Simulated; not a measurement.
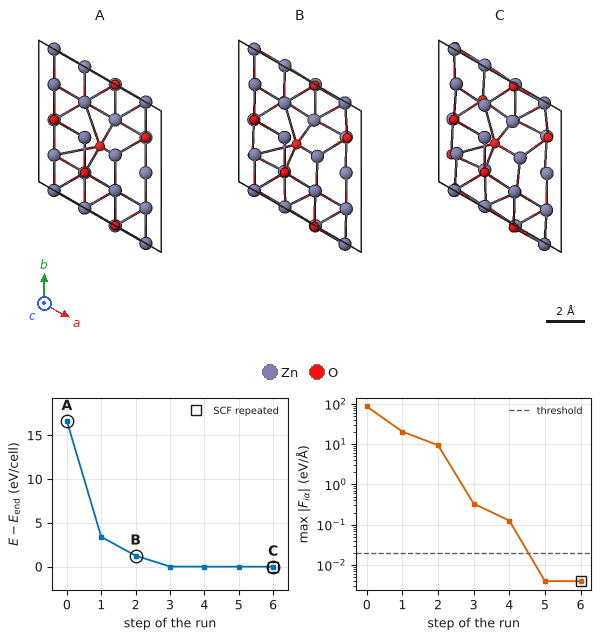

Frames of a relaxation of a defect cell of composition Zn16O15 (started half-way along a vacancy jump, in the symmetry of that start), marked on the history of the run. Style: ball-and-stick. Shown: the cell of the calculation (origin shifted), along the c axis.

Level of theory: DFT PBE, scalar-relativistic, plane waves, PAW.

The input:
```yaml
crystal:
  lattice:
    - [-4.6186772044, 4.6186772044, -4.6186772044]
    - [-4.6186772044, -4.6186772044, 4.6186772044]
    - [4.6186772044, 4.6186772044, 4.6186772044]
  atoms:
    - { symbol: Zn, position: [0.75, 0.75, 0.5] }
    - { symbol: Zn, position: [0.5, 0.0, 0.5] }
    - { symbol: Zn, position: [0.5, 0.75, 0.75] }
    - { symbol: Zn, position: [0.25, 0.25, 0.5] }
    - { symbol: Zn, position: [0.25, 0.0, 0.75] }
    - { symbol: Zn, position: [0.25, 0.75, 0.0] }
    - { symbol: Zn, position: [0.0, 0.5, 0.5] }
    - { symbol: Zn, position: [0.0, 0.25, 0.75] }
    - { symbol: Zn, position: [0.0, 0.0, 0.0] }
    - { symbol: Zn, position: [0.0, 0.75, 0.25] }
    - { symbol: Zn, position: [0.75, 0.5, 0.75] }
    - { symbol: Zn, position: [0.75, 0.25, 0.0] }
    - { symbol: Zn, position: [0.75, 0.0, 0.25] }
    - { symbol: Zn, position: [0.5, 0.5, 0.0] }
    - { symbol: Zn, position: [0.5, 0.25, 0.25] }
    - { symbol: Zn, position: [0.25, 0.5, 0.25] }
    - { symbol: O, position: [0.75, 0.25, 0.75] }
    - { symbol: O, position: [0.75, 0.0, 0.0] }
    - { symbol: O, position: [0.5, 0.5, 0.75] }
    - { symbol: O, position: [0.5, 0.25, 0.0] }
    - { symbol: O, position: [0.5, 0.0, 0.25] }
    - { symbol: O, position: [0.25, 0.75, 0.75] }
    - { symbol: O, position: [0.25, 0.5, 0.0] }
    - { symbol: O, position: [0.25, 0.25, 0.25] }
    - { symbol: O, position: [0.125, 0.0, 0.625] }
    - { symbol: O, position: [0.0, 0.75, 0.0] }
    - { symbol: O, position: [0.0, 0.5, 0.25] }
    - { symbol: O, position: [0.0, 0.25, 0.5] }
    - { symbol: O, position: [0.75, 0.75, 0.25] }
    - { symbol: O, position: [0.75, 0.5, 0.5] }
    - { symbol: O, position: [0.5, 0.75, 0.5] }
basis:
  ecutwfc: 420
kpoints:
  mp_grid: { grid: [4, 4, 4] }
hamiltonian:
  xc: pbe
scf:
  occupations: { method: gaussian, width: 0.05 }
output:
  forces: true
  stress: true
  eigenvalues: true
  write_density: true
  write_potential: true
  elf: true
  volumetric_format: npy
relax:
  adjacent_minimum: "off"
  f_tol: 0.02
  max_steps: 60
  escape_saddle: false
```

Launched with:
```bash
dft run input.yaml --threads 4 --pin off --max-ram 2560MiB --backend cpu --events-out ev --progress --plain --runs-dir out
```

> What happens along the run?

The largest move is that of O25, 0.38 Å along [−1 0 −1]. Largest moves by element: O 0.38 Å, Zn 0.37 Å. The cell stays as it was. Near-neighbour distances that change, for instance: Zn5–O25 1.155 → 1.902 Å, Zn10–O25 2.582 → 2.252 Å, Zn5–O20 2.000 → 1.924 Å, Zn10–O26 2.000 → 2.059 Å. Bond angles that change, for instance: Zn4–O28–Zn8 109.5° → 96.2°, O20–Zn5–O22 109.5° → 122.7°, O30–Zn1–O31 109.5° → 101.4°. Over 5 accepted moves (6 points after the start) the energy falls by 16.643 eV per cell of the calculation. The largest force component goes from 86 to 0.0039 eV/Å. 1 step only repeated the SCF at the same geometry. Cost: 4.1 min on 4 threads of Intel(R) Xeon(R) Processor @ 2.30GHz (shared host), peak memory 2 GiB. From step 0 to 2: O25 moves most (0.25 Å), energy −15.387 eV per cell of the calculation. From step 2 to 6: Zn5 moves most (0.21 Å), energy −1.256 eV per cell of the calculation.

```json
{"step": "0", "E − E(0), meV/atom": "0.00", "largest force component, eV/Å": "86.2995", "note": ""}
{"step": "1", "E − E(0), meV/atom": "-427.11", "largest force component, eV/Å": "20.4130", "note": ""}
{"step": "2", "E − E(0), meV/atom": "-496.36", "largest force component, eV/Å": "9.4071", "note": ""}
{"step": "3", "E − E(0), meV/atom": "-536.35", "largest force component, eV/Å": "0.3327", "note": ""}
{"step": "4", "E − E(0), meV/atom": "-536.81", "largest force component, eV/Å": "0.1261", "note": ""}
{"step": "5", "E − E(0), meV/atom": "-536.87", "largest force component, eV/Å": "0.0040", "note": ""}
{"step": "6", "E − E(0), meV/atom": "-536.87", "largest force component, eV/Å": "0.0039", "note": "same geometry, SCF repeated"}
```

Limits of the set-up: the periodic images lie only 8.0 Å apart, so the values are limited by the cell's size.
